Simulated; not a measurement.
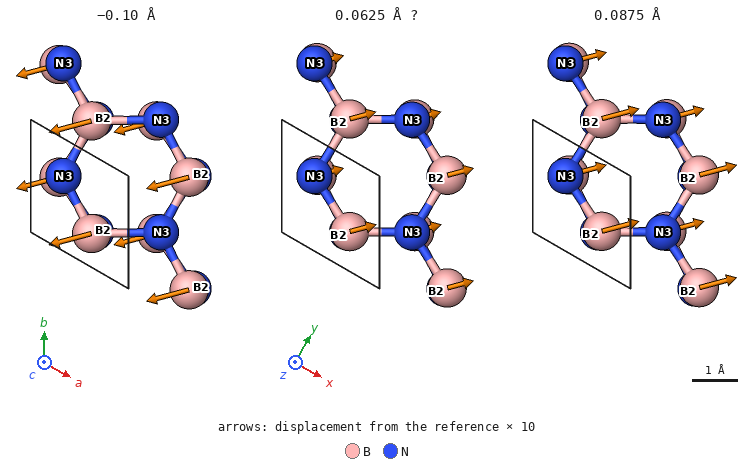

A scan of a crystal of BN (P6_3/mmc): the whole B sublattice is shifted rigidly, along Cartesian [1 1 0], all else fixed. Style: ball-and-stick. Shown: the cell of the calculation, repeated 2 × 2 × 1 with one cell outlined, along the c axis. Orange arrows: displacements from the reference.

Theory: DFT PBE, scalar-relativistic, plane waves, PAW. Set-up: plane-wave cutoff 420 eV; k-point mesh 12 × 12 × 4; occupations gaussian; smearing width 0.05 eV; no spin polarisation. Energies (free energies at the smearing named) are counted from the relaxed crystal.

```tsv
displacement (Å)	ΔE (meV/cell)
−0.1000	406
−0.0500	101
0.0000	0
0.0125	6
0.0250	25
0.0375	57
0.0625	?
0.0750	228
0.0875	310
```

Question: One row is withheld. What is its energy?

Answer: A straight line between the two neighbours gives 171 meV/cell. A cubic through the four nearest rows (0.0250, 0.0375, 0.0750, 0.0875) gives, with Lagrange weights, (−0.2000)(25) + (0.5000)(57) + (1.0000)(228) + (−0.3000)(310) = 158 meV/cell. The calculation gives 158 meV/cell, so the cubic is right to the digits shown and the straight line 13 meV/cell too high, as the curve bends upwards here.

The whole profile:

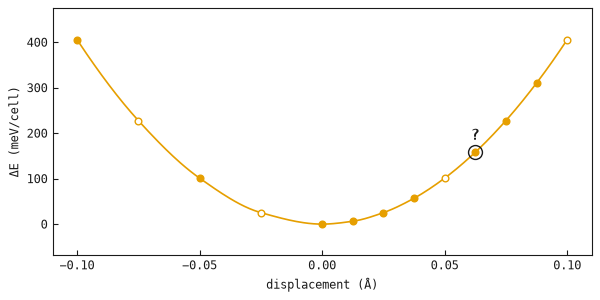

Limits of the set-up: without a dispersion correction the spacing of layers or molecules that only dispersion holds together is unreliable.

Timing: 9 of the runs behind this (PBE single point; inputs of 4 atoms) took 0.97 to 6.8 s of wall time each (median 4.8 s), on one thread of Intel Xeon 6975P-C (Granite Rapids). Launch command: `dft run input.yaml --threads 1 --pin off --max-ram 2560MiB --backend cpu --events-out ev --progress --plain --runs-dir out`. The hosts were shared, so the times are rough. The program was a development build.
